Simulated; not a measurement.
Given this structure:

```
CELL_PARAMETERS angstrom
4.01559 0.00000 0.00000
0.00000 4.01559 0.00000
0.00000 0.00000 4.01559
ATOMIC_POSITIONS crystal
Al 0.00000 0.00000 0.00000
Al 0.00000 0.50000 0.50000
Al 0.50000 0.00000 0.50000
Al 0.50000 0.50000 0.00000
```

**What would you see if this were drawn?**

The element is aluminium. Space group: Fm-3m (No. 225). Lattice: face-centred cubic. Prototype: face-centred cubic (Cu type). The cell holds four atoms. Al is linked to twelve Al in a cuboctahedral arrangement at 2.84 Å. The bonds build a three-dimensional framework.

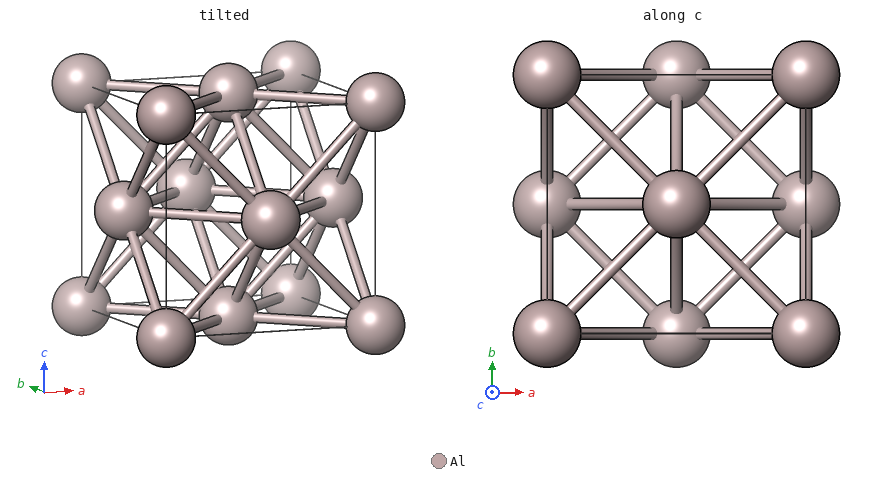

Ball-and-stick representation of a periodic structure, projected slightly off an axis and along the c axis. Lines trace the edges of the conventional unit cell.

Starting structure: a structure based on an entry of the Crystallography Open Database. Earlier steps of the study may have refined or changed the cell and positions. An electronic-structure calculation with the program was run on it.

Time and hardware: a run of the PBEsol single point behind this (3 atoms in its input) took 0.49 s on 4 threads of Intel Xeon 6975P-C (Granite Rapids), with a peak memory of 0.39 GiB. The host was shared with other jobs. The program was a development build.
